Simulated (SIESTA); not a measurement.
**Ni: 7 runs along one coordinate**

System: Ni (P6₃/mmc, 2 atoms in the cell).
Method: Kohn-Sham DFT of a periodic cell, PBE, PseudoDojo 0.4 standard, converted to PSML, spin-polarised (SIESTA 5.4.2).

The 7 runs differ only in the geometry, by an even scaling of the cell at fixed fractional positions. The structure derives from a Materials Project entry.

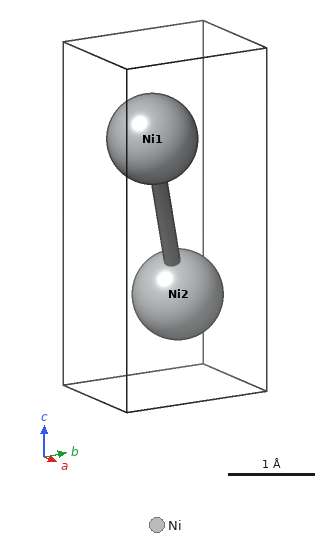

Figure 1. The structure of run 4 (ball-and-stick view of the cell of the calculation, seen slightly off an axis; atoms are numbered from 1 in the order of the input).

## Input of run 4
```
SystemName                      Ni
SystemLabel                     Ni
NumberOfSpecies                 1
NumberOfAtoms                   2
%block ChemicalSpeciesLabel
  1  28 Ni
%endblock ChemicalSpeciesLabel

UseStructFile                   true

%block kgrid.MonkhorstPack
   12   0   0  0.0
    0  12   0  0.0
    0   0   7  0.0
%endblock kgrid.MonkhorstPack
XC.Functional                   GGA
XC.Authors                      PBE
PAO.BasisSize                   DZP
PAO.EnergyShift                 0.002 Ry
Mesh.Cutoff                     800 Ry
Spin                            polarized
%block DM.InitSpin
    1   1.000
    2   1.000
%endblock DM.InitSpin
OccupationFunction              FD
ElectronicTemperature           0.05 eV
MaxSCFIterations                200
SCF.MustConverge                false
SCF.Mixer.Method                Pulay
SCF.Mixer.Weight                0.1
SCF.Mixer.History               10
SCF.DM.Tolerance                5.0e-05
SCF.H.Tolerance                 1.0e-03 eV
WriteForces                     true
Charge.Mulliken                 end
```

## File Ni.STRUCT_IN of run 4
```
   2.4480228978     0.0000000000     0.0000000000
  -1.2240114489     2.1200500186     0.0000000000
   0.0000000000     0.0000000000     4.0728075700
2
1  28    0.6666666667     0.3333333333     0.7500000000
1  28    0.3333333333     0.6666666667     0.2500000000
```

Command:
```bash
siesta < Ni.fdf > Ni.out 2>&1
```

Lattice vectors (Å) and fractional positions of run 4:
```
   2.448023    0.000000    0.000000
  -1.224011    2.120050    0.000000
   0.000000    0.000000    4.072808
Ni  0.666667  0.333333  0.750000
Ni  0.333333  0.666667  0.250000
```

Run 5 differs from it as follows:
```diff
-   2.4480228978     0.0000000000     0.0000000000
-  -1.2240114489     2.1200500186     0.0000000000
-   0.0000000000     0.0000000000     4.0728075700
+   2.4642354424     0.0000000000     0.0000000000
+  -1.2321177212     2.1340904941     0.0000000000
+   0.0000000000     0.0000000000     4.0997805916
```

## Results, with one run withheld

| run | volume per atom (Å³) | free energy per atom, from the lowest run given (meV) | pressure (GPa) |
| --- | --- | --- | --- |
| 1 | 9.935 | 64.88 | 23.49 |
| 2 | 10.146 | 38.34 | 17.15 |
| 3 | 10.357 | 19.00 | 12.16 |
| 4 | 10.569 | 6.76 | 7.03 |
| 5 | 10.780 | ? | ? |
| 6 | 10.992 | 0.00 | −1.61 |
| 7 | 11.203 | 4.45 | −5.00 |

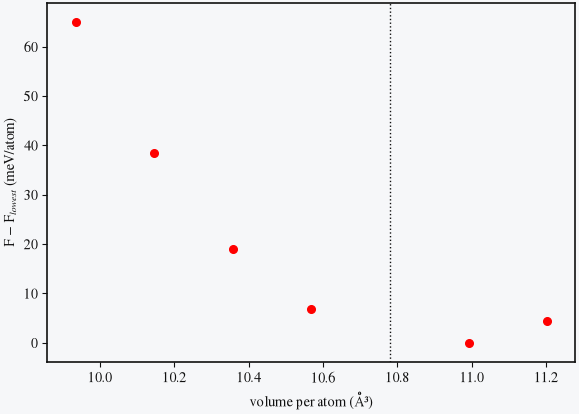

Figure 2. Free energy per atom of the runs given; the dotted line marks run 5.

What should run 5 give?

A cubic polynomial in V^(−2/3) (the Birch–Murnaghan form), fitted to the 6 runs given, misses them by at most 0.11 meV per atom. With x = V^(−2/3) − 0.20831 Å⁻², it reads F = 9.1109 + 3816.8 x + 3.826e+05 x² + 1.0776e+05 x³ (meV per atom). At run 5 it gives 0.57 meV per atom, and the run itself gives 0.57. The slope of the fit gives a pressure −dF/dV of 2.49 GPa there, and the run prints 2.50 GPa. The fit has its minimum at 10.908 Å³ per atom, where V d²F/dV² gives 206 GPa. Cell shape and fractional positions are held, so this is the stiffness under even scaling; the relaxed bulk modulus wasn't computed.

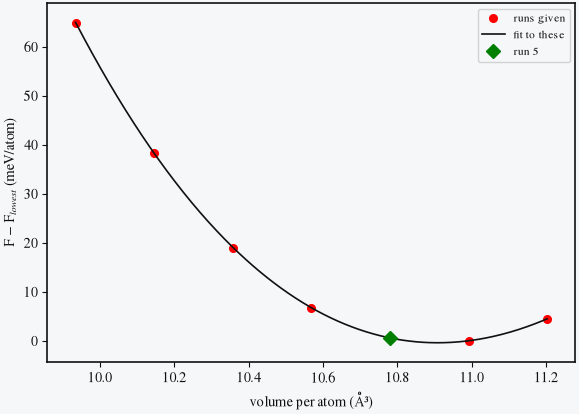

Figure 3. The fit and the withheld run.

## Some lines of the output (run 5)
```
[...]
outcell: Cell volume (Ang**3)        :     21.5603
stepf: Fermi-Dirac step function
siesta: Etot    =     -9129.175333
siesta: FreeEng =     -9129.202884
        iscf     Eharris(eV)        E_KS(eV)     FreeEng(eV)     dDmax    Ef(eV) dHmax(eV)
siesta: E_KS(eV) =            -9130.8566
siesta: E_KS - E_eggbox =     -9130.8566
siesta: Etot    =     -9130.856578
siesta: FreeEng =     -9130.891146
siesta:         Fermi =      -5.286843
siesta: Cell volume =         21.560342 Ang**3
    Orbital volume contribution        =           1.677094 eV
```

Notes: Points of doubt noted for this run: mulliken charges of long orbitals. With a small basis of atomic orbitals these values can differ much from converged plane-wave results.

Run times: 7 timed runs behind this (PBE single point; inputs of 2 atoms) needed 87 s to 1.7 min of wall time each (median 93 s), on one thread of Arm Neoverse V2. Launch command of the longest: `siesta Ni.fdf > Ni.out 2>&1`. The hosts were shared with other jobs.
